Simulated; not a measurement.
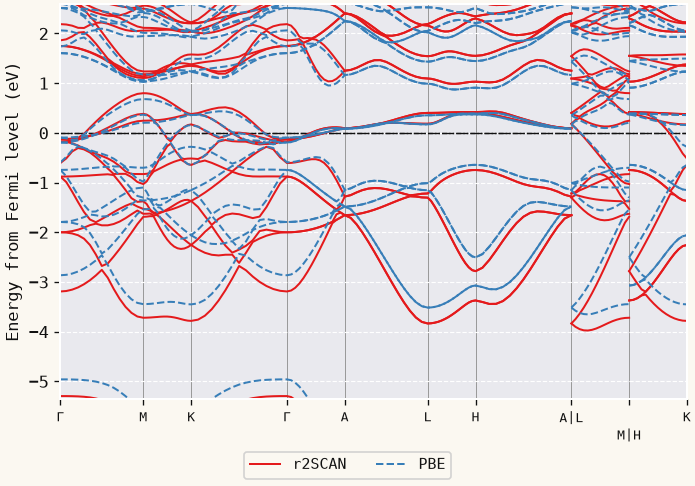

Band structures of Sc₂In, space group P6_3/mmc (No. 194), 6 atoms in the cell, by two methods on the same cell. Each is counted from its own Fermi level.

**How do the methods compare?**

Both give a metal. The 9 bands that come within 1 eV of the Fermi level differ by 0.09 eV on average and by 0.28 eV at most (at M).

Settings. r2SCAN: DFT r2SCAN, scalar-relativistic, plane waves, PAW, no spin polarisation, 12×12×6 k mesh, 500 eV cutoff, Gaussian smearing of 0.1 eV. PBE: DFT PBE, scalar-relativistic, plane waves, PAW, no spin polarisation, 12×12×6 k mesh, 420 eV cutoff, Gaussian smearing of 0.1 eV.

Timing: of two timed runs behind this, the shorter took 96 s of wall time and the longer 1.8 min, on one thread of Intel Xeon 6975P-C (Granite Rapids). Shared hosts; development build.
